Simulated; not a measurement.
## Run report: SnS2, geometry relaxation (part 2 of 2)

The same run, continued: SnS2 (slab, 9 atoms in the cell); DFT PBE+D3(BJ), scalar-relativistic, plane waves, PAW, no spin polarisation; cutoff 420 eV, 9×9×1 k-mesh, Gaussian smearing of 0.02 eV. The structure derives from an entry of the Crystallography Open Database.

Geometry of the input (Å; fractional positions):
```
3.6686  0.0000  0.0000
-1.8343  3.1771  0.0000
0.0000  0.0000  55.1520
S  0.6667  0.3333  0.3679
Sn 0.0000  0.0000  0.3947
S  0.3333  0.6667  0.4215
S  0.6667  0.3333  0.4732
Sn 0.0000  0.0000  0.5000
S  0.3333  0.6667  0.5268
S  0.6667  0.3333  0.5785
Sn 0.0000  0.0000  0.6053
S  0.3333  0.6667  0.6321
```

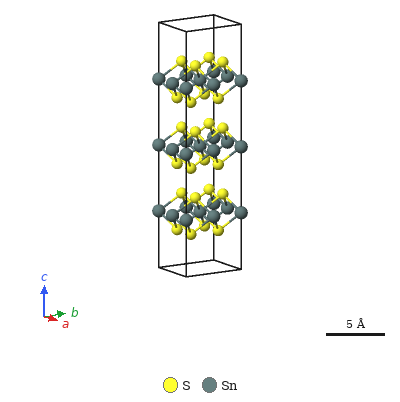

Fig. 1: The geometry at step 2 of the log (ball-and-stick view of the 2 × 2 repeat of the cell, with the vacuum cut short, seen slightly off an axis).

Output, continued
```
SCF iter   1: F=—  HF=-23490.952902 eV  |F-HF|=—  |Δ(HF+E_count)|=         —  Δρ=1.27e-6  dr2=5.89e-9  ethr=4.32e-7  ⟨swp⟩=5.8  Hψ=6334  notcnv=0
eigensolver tolerance schedule: the retry pair's looser diagonalisation over-reported the residual by 57195.42 of it (diagonalisation noise at an unbounded share of the residual, at the tolerance the schedule requests for it); recorded, not acted on — ethr = c·dr2/N_el stays at c = 1.0e-1
preconditioner: auto → Resta (q_TF=auto, 1.920 Å⁻¹)  ε∞=1.7  [insulator: Δε(μ)=1.470 eV  Ē_g=15.510 eV  σ=0.020 eV  W_gap=1.00  n_scr=32 (ndim 8)  ℏωp=12.9 eV  f_vac=0.672  D(μ)=0.00/eV (n_scr^D=0)  ε∞_Penn≈1.7  vacuum switching on, ρ_ref=1.7e-2 e/Å³]
SCF iter   2: F=—  HF=-23490.952979 eV  |F-HF|=—  |Δ(HF+E_count)|=   7.72e-5  Δρ=8.03e-7  dr2=4.12e-9  ethr=7.55e-12  ⟨swp⟩=7.2  Hψ=2838  notcnv=0
SCF iter   3: F=—  HF=-23490.952979 eV  |F-HF|=—  |Δ(HF+E_count)|=  9.90e-10  Δρ=5.20e-7  dr2=1.19e-9  ethr=5.29e-12  ⟨swp⟩=2.2  Hψ=706  notcnv=0
SCF iter   4: F=—  HF=-23490.952979 eV  |F-HF|=—  |Δ(HF+E_count)|=  1.02e-10  Δρ=4.10e-7  dr2=6.77e-10  ethr=1.53e-12  ⟨swp⟩=2.1  Hψ=799  notcnv=0
SCF iter   5: F=—  HF=-23490.952979 eV  |F-HF|=—  |Δ(HF+E_count)|=  1.31e-10  Δρ=1.91e-7  dr2=1.40e-10  ethr=1.00e-12  ⟨swp⟩=2.4  Hψ=1069  notcnv=0
SCF iter   6: F=—  HF=-23490.952979 eV  |F-HF|=—  |Δ(HF+E_count)|=  4.47e-10  Δρ=1.22e-7  dr2=5.95e-11  ethr=1.00e-12  ⟨swp⟩=1.5  Hψ=583  notcnv=0
SCF iter   7: F=—  HF=-23490.952979 eV  |F-HF|=—  |Δ(HF+E_count)|=  1.20e-10  Δρ=8.01e-8  dr2=2.40e-11  ethr=1.00e-12  ⟨swp⟩=1.8  Hψ=812  notcnv=0
SCF iter   8: F=—  HF=-23490.952979 eV  |F-HF|=—  |Δ(HF+E_count)|=  5.09e-11  Δρ=5.04e-8  dr2=9.53e-12  ethr=1.00e-12  ⟨swp⟩=1.4  Hψ=666  notcnv=0
SCF iter   9: F=-23490.952979 eV  HF=-23490.952979 eV  |F-HF|=1.82e-11  |Δ(HF+E_count)|=  3.35e-10  Δρ=1.47e-8  dr2=5.50e-13  ethr=1.00e-12  ⟨swp⟩=8.5  Hψ=3666  notcnv=0
SCF 4 converged in 9 iterations: F = -23490.952979 eV  dr2 = 5.50e-13
relax step   4: F+E_penalty+E_count = -23490.95297901 eV  Δ(F+E_penalty+E_count) = +1.510e-5 eV  max|allowed force component| = 1.495e-3 eV/Å  Δτ_max = 0.0000 Å  P = -0.000 N/m  Ω = 642.573 Å³  fix = [c, alpha, beta]  reactions: c -0.000 N/m  stress off target by 4.01e-4 N/m on what of the cell is left free  SCF on the basis re-selected at this cell (its energy is not comparable with the rows above)  (9 SCF iters)
basis re-selected at this cell: Δ(F+E_penalty+E_count) = +1.510e-5 eV, ΔP = -0.000 N/m vs the last step (what re-selecting the basis moved, of the pressure what is left beyond the Pulay correction that the steps carried, after the strain that the cell walked since its last selection, with what the two solves' SCF thresholds leave and, on support functions, any second-order correction that the steps lacked; it is no measure of the basis error at this ecutwfc). This SCF's stress stands 4.01e-4 N/m from its target on what of the cell is left free (relax.cell.stress_2d_tol is 2.00e-2 N/m) and its largest allowed force component is 1.50e-3 eV/Å (relax.f_tol is 5.00e-3 eV/Å): within both
WARN: The output density's exchange-correlation potential varies sharply where the density is thin. Do not read a vacuum level from v_tot or v_xc, or from such a field of the output density. On a cell that repeats whose density bears no net charge and no dipole along the vacuum's axis use v_es (v_loc + v_h of the components); under efield.dipole_correction with no amplitude use v_es + v_field, which holds any external_charges[].barrier, or the levels of the report's work_function block, which leave it out; under a non-zero efield.amplitude the vacuum is tilted and has no level; on a cell that repeats and bears such a dipole with no correction it is tilted too, and efield.dipole_correction with no amplitude gives each side of its ramp a level where efield: is served; in a cell that repeats whose density bears a net charge (total_charge, or a fill off its count) it is curved and has none; of a slab under crystal.periodic whose density bears no net charge use v_es, which has a level on each side, short of where the two are joined; of another it falls or rises all the way out and has none; of a slab beside external_charges read slab_vacuum_level instead, which it has where they leave it neutral. The grid or the basis barely resolves most such structure, and the values can differ between equally converged runs; as a rule a tighter scf.convergence.dr2_threshold does not remove it. Where the density itself ripples (under the LDA too) a higher basis.ecutwfc lessens it. The files hold the spikes' plane waves up to the density's cutoff. Files: v_tot_of_output_density and the like, and their columns of v_z.tsv (output.write_potential); v_xc_of_output_density and the like, and their columns of v_comp_z.tsv (output.write_potential_components). Measured: with its Gaussian average of σ = 0.25 Å subtracted twice, the exchange-correlation potential is over 0.1 eV at 12 of the grid points where the equally averaged density (valence and model cores) is under 1e-3 e/Å³, and 0.122 eV at the most among them, at an averaged density of 9.2e-10 e/Å³. The input density's (outcome.potential() and, of a run that writes arrays, v_tot and v_xc) is over 0.1 eV, so measured, at 18 points of its own thin density, 0.125 eV at the most. See output.write_potential in the manual, Limitations
SCF converged after 9 iterations
Free energy (F): -23490.952979 eV
Harris-Foulkes:  -23490.952979 eV  (|F-HF|=1.82e-11)
Internal energy: -23490.952979 eV  (E = F + TS)
E sigma→0 (E₀):  -23490.952979 eV
Fermi energy:    -5.933411 eV
--- Per-component energies (eV) ---
  E_band       = -1378.656388
  E_kinetic    = 1201.062277
  E_local      = -390229.768253  (includes V_loc(G=0)·N_el)
  E_nonlocal   = 80.986770
  E_hartree    = 194749.851737
  E_xc         = -1723.901254
  E_vxc        = -805.933061  (∫ρ·V_xc dr)
  E_paw        = -16029.631769  (= ΣΔE_a)
  E_vpaw       = -1124.707571  (= ΣTr[D̂ρ^β])
  E_aug_tail   = 0.000008  (compensation charges beyond the density's cutoff)
  E_ewald      = 188463.096595
  E_disp       = -2.649090  (pairwise vdW)
  E_smearing   = -0.000000  (= −TS)
  E_closure    = -0.000000  (closes the sum)
  Σ components = -23490.952979   (vs F -23490.952979, Δ=0.00e0)
--- Forces (eV/Å), atoms counted from 1 ---
  atom   1  S     -0.00000000     0.00000000    -0.00149515
  atom   2  Sn    -0.00000000    -0.00000000     0.00060836
  atom   3  S      0.00000000    -0.00000000    -0.00022135
  atom   4  S     -0.00000000     0.00000000    -0.00054025
  atom   5  Sn     0.00000000    -0.00000000     0.00000000
  atom   6  S      0.00000000    -0.00000000     0.00054025
  atom   7  S     -0.00000000     0.00000000     0.00022135
  atom   8  Sn     0.00000000     0.00000000    -0.00060836
  atom   9  S      0.00000000    -0.00000000     0.00149515
  max |Σ_I F_I| component: 1.91e-17 eV/Å
--- 2D stress c σ (N/m, compression-positive) ---
       -0.000401       0.000000      -0.000000
        0.000000      -0.000401      -0.000000
       -0.000000      -0.000000      -0.000000
  P = ½ c Tr σ = -0.0004 N/m
--- Band table (eV; the first three rows and the last of 12) ---
  k-point 0: bands = ["-27.5525", "-27.5525", "-27.5463", "-27.5463", "-27.5463", "-27.5463", "-27.5121", "-27.5050", "-27.5050", "-27.4866", "-27.4866", "-27.4802", "-27.4802", "-27.4802", "-27.4802", "-20.2996", "-20.2091", "-20.1451", "-18.6375", "-18.4677", "-18.3338", "-12.1306", "-11.7335", "-11.3112", "-8.2731", "-7.6015", "-7.3328", "-7.3328", "-7.2783", "-7.2783", "-7.2442", "-7.2442", "-6.9620", "-6.9620", "-6.8871", "-6.8871", "-6.8736", "-6.8476", "-6.8476", "-4.6404", "-4.1896", "-3.7439", "-2.9774", "-2.9351", "-2.9210", "-1.4580", "-1.4580", "-1.3397"]
  k-point 1: bands = ["-27.5596", "-27.5532", "-27.5532", "-27.5454", "-27.5391", "-27.5391", "-27.5068", "-27.4998", "-27.4998", "-27.4914", "-27.4863", "-27.4851", "-27.4851", "-27.4799", "-27.4799", "-20.1643", "-20.0744", "-20.0111", "-18.5351", "-18.3700", "-18.2409", "-12.1069", "-11.7623", "-11.4191", "-8.4364", "-8.3310", "-8.1167", "-7.9763", "-7.7041", "-7.6328", "-7.6313", "-7.5868", "-7.4140", "-7.3907", "-7.2080", "-6.8928", "-6.8015", "-6.7588", "-6.7457", "-4.0426", "-3.8687", "-3.6989", "-2.3873", "-2.3325", "-2.2878", "-1.4712", "-1.3809", "-1.1967"]
  k-point 2: bands = ["-27.5804", "-27.5737", "-27.5737", "-27.5305", "-27.5240", "-27.5240", "-27.5054", "-27.4989", "-27.4989", "-27.4888", "-27.4822", "-27.4820", "-27.4820", "-27.4762", "-27.4762", "-19.7721", "-19.6846", "-19.6237", "-18.2675", "-18.1190", "-18.0068", "-12.1956", "-12.0130", "-11.8642", "-9.7963", "-9.5788", "-9.3300", "-8.5313", "-8.4554", "-8.2931", "-8.2112", "-8.1753", "-8.1558", "-7.7880", "-7.2262", "-6.9628", "-6.8384", "-6.7878", "-6.7489", "-4.2756", "-4.0420", "-3.8338", "-2.0264", "-1.8533", "-1.6364", "-0.7568", "-0.6550", "-0.6167"]
  k-point 11: bands = ["-27.5730", "-27.5730", "-27.5662", "-27.5662", "-27.5656", "-27.5656", "-27.4870", "-27.4870", "-27.4812", "-27.4812", "-27.4812", "-27.4812", "-27.4633", "-27.4564", "-27.4564", "-17.9164", "-17.9164", "-17.9027", "-17.9027", "-17.8552", "-17.8552", "-13.7109", "-13.6623", "-13.6385", "-10.5738", "-10.5738", "-10.3555", "-10.3555", "-10.1464", "-10.1464", "-10.0918", "-9.9223", "-9.7805", "-7.8731", "-7.8731", "-7.4381", "-7.4381", "-7.0436", "-7.0436", "-4.5427", "-4.1462", "-3.7550", "-1.1195", "-1.1195", "-0.5970", "-0.5970", "0.0198", "0.0198"]
--- Relaxed structure (3 steps of the walk, 2 accepted, 1 SCFs on fresh bases) ---
  F+E_penalty+E_count = -23490.95297901 eV   max|allowed force component| = 1.495e-3 eV/Å   (the final SCF, on the basis selected at the relaxed cell)
  cell:  # Å, volume = 642.5734 Å³
    - [3.6678820605790703, 2.8861749844840766e-11, -2.214804586320933e-127]
    - [-1.83394103031453, 3.1764790425322573, 1.5813248661921694e-128]
    - [-3.3296096164059244e-126, -1.647847201587746e-126, 55.1520191628]
  atoms:
    - { symbol: S, position: [0.6666666666666666, 0.33333333333333326, 0.367763484759841] }
    - { symbol: Sn, position: [3.993850090284564e-34, -2.7839681409469582e-34, 0.3946379730875412] }
    - { symbol: S, position: [0.33333333333333337, 0.6666666666666666, 0.4214696325200188] }
    - { symbol: S, position: [0.6666666666666666, 0.33333333333333326, 0.47318556562766745] }
    - { symbol: Sn, position: [-8.643193391718022e-35, 4.490271195095743e-35, 0.5] }
    - { symbol: S, position: [0.33333333333333337, 0.6666666666666666, 0.5268144343723326] }
    - { symbol: S, position: [0.6666666666666666, 0.33333333333333326, 0.5785303674799812] }
    - { symbol: Sn, position: [-2.6809355482548396e-34, 2.0655247497322757e-34, 0.6053620269124589] }
    - { symbol: S, position: [0.33333333333333337, 0.6666666666666666, 0.6322365152401591] }
```

Trajectory as extended XYZ (Å, eV, eV/Å), 4 frames, from step=1 to step=4
```
9
Lattice="3.6686 0.0000 0.0000 -1.8343 3.1771 0.0000 0.0000 0.0000 55.1520" Properties=species:S:1:pos:R:3:forces:R:3 step=1 energy=-23490.95280
S     1.8343    1.0590   20.2880    0.0000   0.0000  -0.0381
Sn    0.0000    0.0000   21.7664    0.0000   0.0000   0.0230
S     0.0000    2.1181   23.2448    0.0000   0.0000   0.0143
S     1.8343    1.0590   26.0976    0.0000   0.0000  -0.0033
Sn    0.0000    0.0000   27.5760    0.0000   0.0000   0.0000
S     0.0000    2.1181   29.0544    0.0000   0.0000   0.0033
S     1.8343    1.0590   31.9073    0.0000   0.0000  -0.0143
Sn    0.0000    0.0000   33.3856    0.0000   0.0000  -0.0230
S     0.0000    2.1181   34.8640    0.0000   0.0000   0.0381
9
Lattice="3.6656 0.0000 0.0000 -1.8328 3.1745 0.0000 0.0000 0.0000 55.1520" Properties=species:S:1:pos:R:3:forces:R:3 step=2 energy=-23490.95261 accepted=F
S     1.8328    1.0582   20.2774    0.0000   0.0000   0.0523
Sn    0.0000    0.0000   21.7655    0.0000   0.0000  -0.0241
S     0.0000    2.1163   23.2488    0.0000   0.0000  -0.0319
S     1.8328    1.0582   26.0951    0.0000   0.0000   0.0147
Sn    0.0000    0.0000   27.5760    0.0000   0.0000   0.0000
S     0.0000    2.1163   29.0569    0.0000   0.0000  -0.0147
S     1.8328    1.0582   31.9032    0.0000   0.0000   0.0319
Sn    0.0000    0.0000   33.3865    0.0000   0.0000   0.0241
S     0.0000    2.1163   34.8746    0.0000   0.0000  -0.0523
9
Lattice="3.6679 0.0000 0.0000 -1.8339 3.1765 0.0000 0.0000 0.0000 55.1520" Properties=species:S:1:pos:R:3:forces:R:3 step=3 energy=-23490.95299
S     1.8339    1.0588   20.2829    0.0000   0.0000  -0.0015
Sn    0.0000    0.0000   21.7651    0.0000   0.0000   0.0006
S     0.0000    2.1177   23.2449    0.0000   0.0000  -0.0002
S     1.8339    1.0588   26.0971    0.0000   0.0000  -0.0005
Sn    0.0000    0.0000   27.5760    0.0000   0.0000   0.0000
S     0.0000    2.1177   29.0549    0.0000   0.0000   0.0005
S     1.8339    1.0588   31.9071    0.0000   0.0000   0.0002
Sn    0.0000    0.0000   33.3869    0.0000   0.0000  -0.0006
S     0.0000    2.1177   34.8691    0.0000   0.0000   0.0015
9
Lattice="3.6679 0.0000 0.0000 -1.8339 3.1765 0.0000 0.0000 0.0000 55.1520" Properties=species:S:1:pos:R:3:forces:R:3 step=4 energy=-23490.95298
S     1.8339    1.0588   20.2829    0.0000   0.0000  -0.0015
Sn    0.0000    0.0000   21.7651    0.0000   0.0000   0.0006
S     0.0000    2.1177   23.2449    0.0000   0.0000  -0.0002
S     1.8339    1.0588   26.0971    0.0000   0.0000  -0.0005
Sn    0.0000    0.0000   27.5760    0.0000   0.0000   0.0000
S     0.0000    2.1177   29.0549    0.0000   0.0000   0.0005
S     1.8339    1.0588   31.9071    0.0000   0.0000   0.0002
Sn    0.0000    0.0000   33.3869    0.0000   0.0000  -0.0006
S     0.0000    2.1177   34.8691    0.0000   0.0000   0.0015
```

Summary

| quantity | value |
| --- | --- |
| outcome | converged |
| electrons treated | 78 |
| free energy | −23490.9530 eV |
| vacuum level above the Fermi level, top face | 5.93 eV |
| vacuum level above the Fermi level, bottom face | 5.93 eV |
| Fermi energy | −5.933 eV |
| gap on the k-point mesh | 1.47 eV |
| final volume | 642.57 Å³ |
| vacuum level above the Fermi level (upper face) | 5.93 eV |
| largest force (length of the vector) at the end | 0.001 eV/Å |
| hardware | 4 threads of Arm Neoverse V1, 24 GiB of memory available, shared host |
| wall time | 38 s (CPU time 2.4 min) |
| peak memory | 1.3 GiB |

Notes

Warnings of the run: the exchange-correlation potential is rough where the density is thin.
